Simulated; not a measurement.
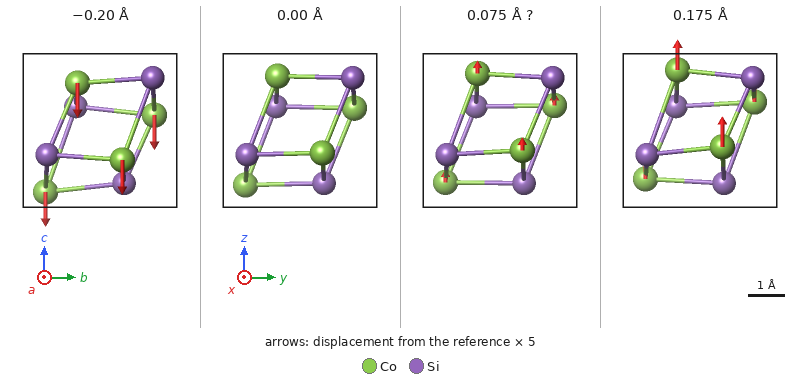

Energy scan for crystalline CoSi (P2_13), in which the whole Co sublattice is shifted rigidly, along Cartesian [0 0 1], all else fixed. Style: ball-and-stick. Shown: the cell of the calculation, along the a axis. Red arrows: displacements from the reference.

Level of theory: DFT PBEsol, scalar-relativistic, plane waves, PAW. Set-up: plane-wave cutoff 420 eV; k-point mesh 10 × 10 × 10; occupations gaussian; smearing width 0.15 eV; no spin polarisation. Energies (free energies at the smearing named) are counted from the relaxed crystal.

```
displacement (Å)  ΔE (meV/cell)
          −0.200            710
          −0.100            173
           0.000              0
           0.025             11
           0.050             43
           0.075              ?
           0.125            272
           0.150            394
           0.175            540
```

Q: Estimate the missing energy from the other rows, and compare with the calculation.

A: A straight line between the two neighbours gives 119 meV/cell. A cubic through the four nearest rows (0.025, 0.050, 0.125, 0.150) gives, with Lagrange weights, (−0.3000)(11) + (1.0000)(43) + (0.5000)(272) + (−0.2000)(394) = 97 meV/cell. The calculation gives 97 meV/cell, so the cubic is right to the digits shown and the straight line 22 meV/cell too high, as the curve bends upwards here.

The whole profile:

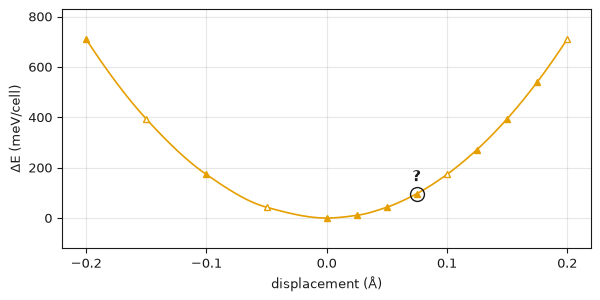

Limits of the set-up: an element that often carries a moment was run without spin polarisation.

Cost: 9 of the runs behind this (PBEsol single point; inputs of 8 atoms) needed 18 to 24 s of wall time each (median 18 s), on 2 threads of AMD EPYC 9R45 (Zen 5) or Arm Neoverse V2. Launch command: `dft run input.yaml --threads 2 --pin off --max-ram 5120MiB --backend cpu --events-out ev --progress --plain --runs-dir out`. The hosts were shared, and the program was a development build.
